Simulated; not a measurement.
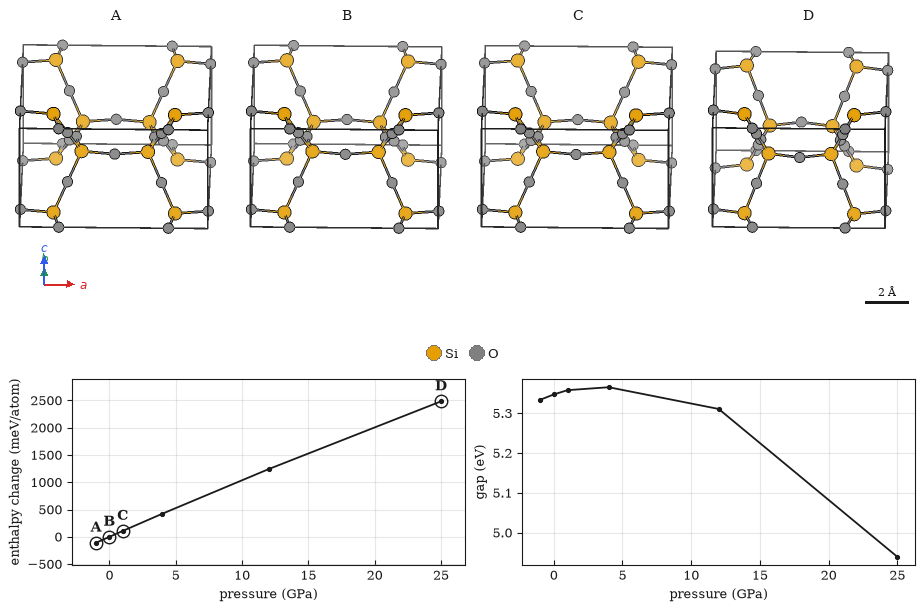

Members of a series of calculations on crystalline SiO2 (set up in I4/mmm), marked on the first curve. The picture is a ball-and-stick view of the conventional cell (2 times the calculation's cell), seen from a free direction. Lengths and directions refer to the drawn axes.

The calculation used DFT LDA, scalar-relativistic, plane waves, PAW. Settings: plane-wave cutoff 420 eV; k-point mesh 6 × 6 × 6; occupations gaussian; smearing width 0.02 eV; no spin polarisation.

How does the crystal respond to pressure?

Answer. The structure is relaxed at several pressures. A (pressure −1.0 GPa): enthalpy change −108 meV/atom, volume 17.38 Å³ per atom, gap 5.33 eV. B (pressure 0.0 GPa): enthalpy change 0.0 meV/atom, volume 17.25 Å³ per atom, gap 5.35 eV. C (pressure 1.0 GPa): enthalpy change 107 meV/atom, volume 17.13 Å³ per atom, gap 5.36 eV. D (pressure 25.0 GPa): enthalpy change 2483 meV/atom, volume 14.70 Å³ per atom, gap 4.94 eV. The rest compares A with D. The drawn cell changes as follows: a = b 8.937 → 8.195 Å (−8.3 %), c 5.223 → 5.252 Å (+0.6 %); the volume changes by −15.4 %. Among the bonded contacts that change: O–Si 1.603 → 1.531 to 1.545 Å.

Run times: 6 of the runs behind this (inputs of 12 atoms) needed 25 to 63 s of wall time each (median 35 s), on 2 threads of Arm Neoverse V2 or Intel Xeon Platinum 8488C (Sapphire Rapids). Among them: LDA cell relaxation, 63 s. The hosts were shared, so the times are rough. The program was a development build.
